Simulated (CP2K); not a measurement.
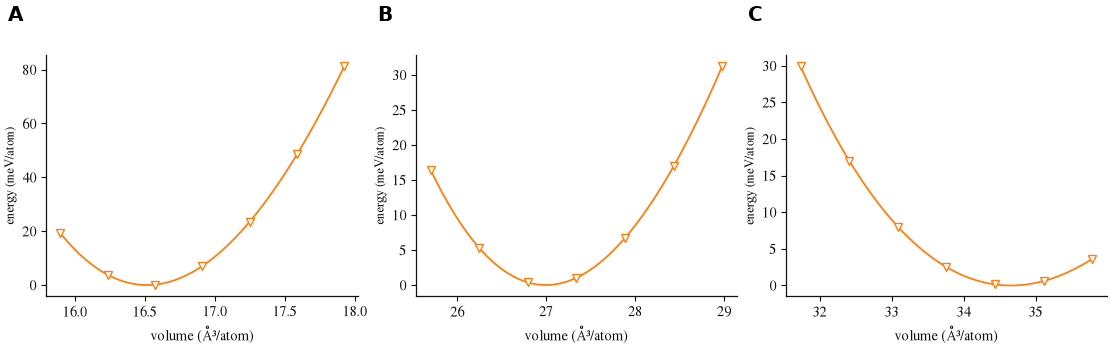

Each panel shows the energy against volume for one of these solids: LaP, Fm-3m (No. 225); MgTe, F-43m (No. 216); NbW, Cmmm (No. 65).

Computed with CP2K 2026.2: DFT in Gaussian orbitals with a plane-wave density, no spin polarisation; energies at scaled volumes of the given cell, shape and fractions fixed, counted from the fit's minimum, third-order Birch-Murnaghan fit. Level: PBEsol.

Which panel belongs to which solid?

A is NbW (energy from 0.15 meV/atom to 81.20 meV/atom, V0 16.52 Å³/atom, B0 249 GPa); B is LaP (energy from 0.38 meV/atom to 31.22 meV/atom, V0 27 Å³/atom, B0 77.7 GPa); C is MgTe (energy from 0.15 meV/atom to 29.89 meV/atom, V0 34.66 Å³/atom, B0 33.4 GPa).

For NbW, limits of the calculation: shape and atomic fractions are frozen while scaling, which makes layered, chain and framework solids too stiff.

Run times: 3 timed runs behind this (PBEsol equation of state; inputs of 2 atoms) needed 2.3 to 15 min of wall time each, on one thread of Arm Neoverse V1 or Intel Xeon Platinum 8488C (Sapphire Rapids). The hosts were shared with other jobs, which can slow a run.
